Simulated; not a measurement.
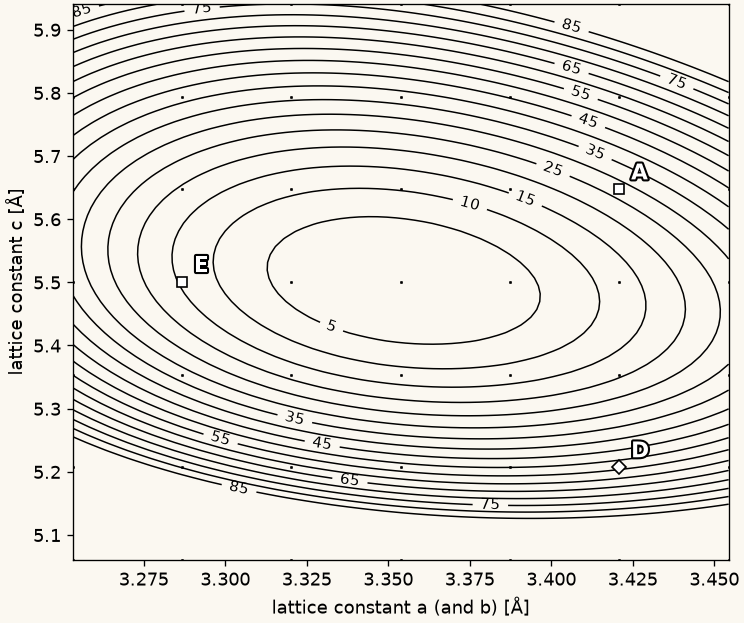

InGaN2 (P3m1, No. 156; 4 atoms in the cell). The energy is mapped over the lattice constants a and c of the conventional cell. Coordinates scanned: (1) lattice constant a (and b); (2) lattice constant c. Nothing is relaxed (fractional coordinates fixed). The grid has 7 × 7 points. All energies are given in meV/atom relative to the lowest grid point. The band gap closes in part of the range. These are results of DFT PBEsol, scalar-relativistic, plane waves, PAW, not measurements. Settings: cutoff 520 eV, k-mesh 12×12×6 in the order of the run's cell vectors, gaussian smearing 0.03 eV, no spin polarisation.

The picture shows contour lines labelled in meV/atom (none above 85), dots at the grid points, lettered points. Between grid points the surface is interpolated.

> Rank the lettered points by energy, lowest first.

E (14 meV/atom), A (28 meV/atom), D (54 meV/atom).

> What kind of point is each of A, D: minimum, saddle, maximum or slope?

A: on a slope; D: on a slope. (In these two coordinates alone; a stationary point may lie a little off the grid point.)

PAW datasets: the set soft_1.

Time and hardware: the run behind this (4 atoms in its input) took 15 min of wall time on one thread of Intel Xeon Platinum 8175M (Skylake/Cascade Lake). The command was `dft run input.yaml --threads 1 --pin off --max-ram 2048MiB --backend cpu --events-out ev --progress --plain --runs-dir out`. The host was shared with other jobs. The program was a development build.
